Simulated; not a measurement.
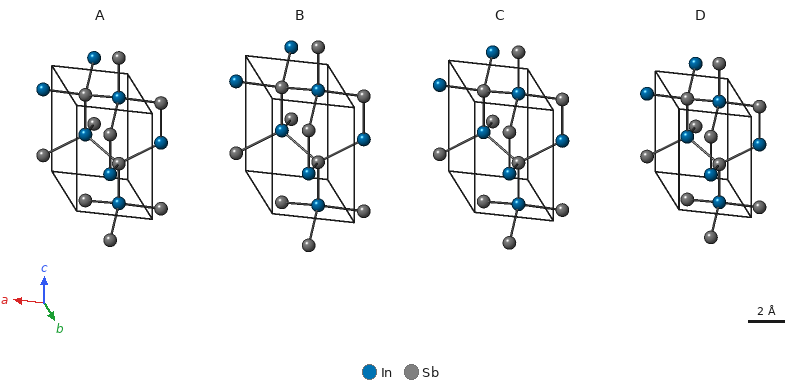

4 geometries from one relaxation of crystalline InSb (a generated structure, set up in P6_3mc) (coarse preliminary run), in shuffled order. The picture is a ball-and-stick view of the cell of the calculation, seen from a free direction.

Case: Ga → In, N → Sb on all its sites, cell and atoms relaxed.

Method: DFT PBE, scalar-relativistic, plane waves, PAW. Set-up: plane-wave cutoff 420 eV; k-point mesh 6 × 6 × 4; occupations gaussian; smearing width 0.1 eV; no spin polarisation; cell and atoms relaxed; force threshold 0.05 eV/Å; at most 60 steps.

Put them in the order of the run, from the start to the converged end.

Answer. D, A, C, B. They are steps 0, 1, 2, 7, at +931 meV per atom, +333 meV per atom, +77.3 meV per atom relative to the last. The largest moves relative to the cell, 0.007 Å, are those of In and Sb atoms. By element the largest moves are Sb 0.007 Å, In 0.007 Å. The volume changes by +47.2 %, with a = b 4.121 → 4.679 Å (+13.5 %), c 6.714 → 7.666 Å (+14.2 %). Some distances before and after: In–Sb 2.519 → 2.867 Å. The space group stays P6_3mc (No. 186). The energy falls by 931 meV per atom in 5 accepted moves (7 points after the start). Largest force component: 0.12 eV/Å at the start, 0.0077 eV/Å at the end. Pressure: 36.58 GPa at the start and 0.22 GPa at the end. At 2 points the geometry stayed and the basis and grid were re-selected for the new cell (energy shift of 14.3 meV per atom at most each time).

The PBE cell relaxation behind this (4 atoms in its input) took 2.1 min on one thread of Arm Neoverse N1. Command: `dft run input.yaml --threads 1 --pin off --max-ram 2560MiB --backend cpu --events-out ev --progress --plain --runs-dir out`. The host was shared, so the time is rough. The program was a development build.
